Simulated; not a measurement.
System: HfSeS (slab), 3 atoms in the cell, strain along x +0.020, atoms relaxed. Starting structure of the relaxation:

```
S Hf Se
1.0
     3.74889    0.00000    0.00000
    -1.87444    3.18297    0.00000
     0.00000    0.00000   32.07956
S Hf Se
1 1 1
Direct
  0.33333 0.66667 0.45271
  0.66667 0.33333 0.49638
  0.00000 0.00000 0.54734
```

Level of theory: DFT PBE+D3(BJ), scalar-relativistic, plane waves, PAW, no spin polarisation, 9×9×1 k mesh, 420 eV cutoff.

What does the calculation give for the electronic structure? The path is Γ–M–K–Γ.

A semiconductor. The gap along this path is 0.79 eV and indirect, from the valence-band top at Γ to the conduction-band bottom at M; the smallest direct gap is 1.49 eV, at Γ. The top valence level at Γ is a single band, not degenerate (spin aside). The next level lies only 0.11 eV lower. The top valence band spans 2.1 eV and the lowest conduction band 1.5 eV. The direct gaps are 1.49 eV at Γ, 4.31 eV at K and 1.92 eV at M.

Spin-orbit coupling is left out, which matters for Hf.

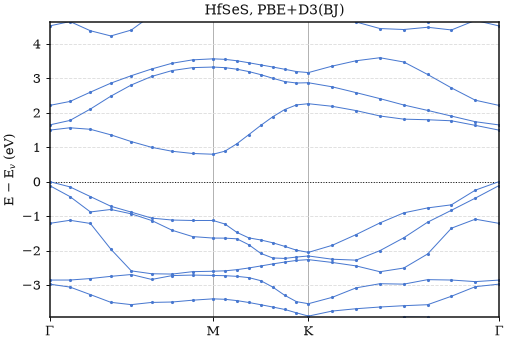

Band structure. Energies are counted from the top of the valence band.

Timing: the PBE+D3(BJ) relaxation behind this (3 atoms in its input) took 89 s of wall time on 2 threads (processor not recorded). Launch command: `dft run input.yaml --threads 2 --pin off --max-ram 6144MiB --backend cpu --events-out ev --progress --plain --runs-dir out`. The program was a development build.
